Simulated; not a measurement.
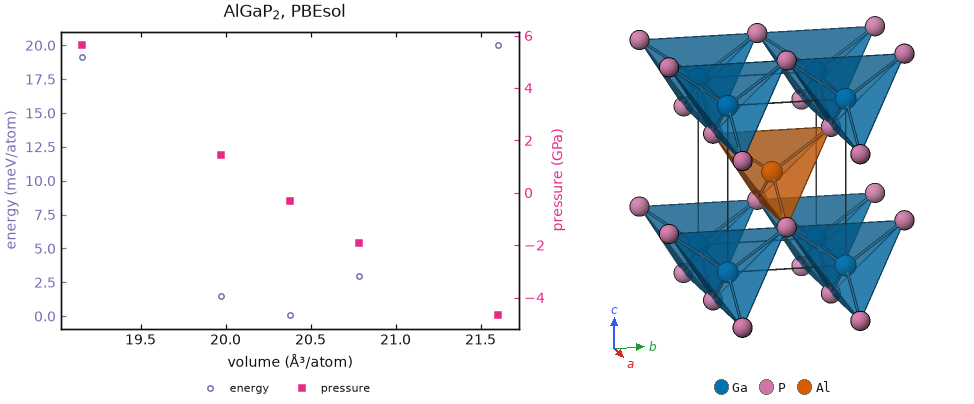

The figure shows the energy and pressure against volume for AlGaP₂, space group P-4m2 (No. 115). The conventional cell is drawn beside the plot.

The given structure:
```
Ga P Al
1.0
     3.86549    0.00000    0.00000
     0.00000    3.86549    0.00000
     0.00000    0.00000    5.45561
Ga P Al
1 2 1
Direct
  0.00000 0.00000 0.00000
  0.50000 0.00000 0.74961
  0.00000 0.50000 0.25039
  0.50000 0.50000 0.50000
```

How it was computed, with an electronic-structure code: plane-wave DFT, no spin polarisation; energies at scaled volumes of the given cell, shape and fractions fixed, counted from the fit's minimum, third-order Birch-Murnaghan fit. Level: PBEsol.

```csv
setting,value
k mesh,7×7×5
occupations,Fermi–Dirac
smearing width,0.05 eV
potentials,built-in PAW
wave cutoff,420 eV
density cutoff,1680 eV
```

The points at volume 19.56 Å³/atom and 21.19 Å³/atom are left out of the plot. What values does the calculation give there?

```
volume (Å³/atom)  energy (meV/atom)  pressure (GPa)
           19.56               7.65            3.44
           21.19               9.77           -3.37
```

Limits of the calculation: the atomic fractions, and in a volume scan the shape, are frozen while scaling, which makes layered, chain and framework solids too stiff.

Cost: a run of the PBEsol equation of state behind this (4 atoms in its input) took 22 s of wall time on one thread of Intel Xeon at 2.3 GHz. The host was shared, and the program was a development build.
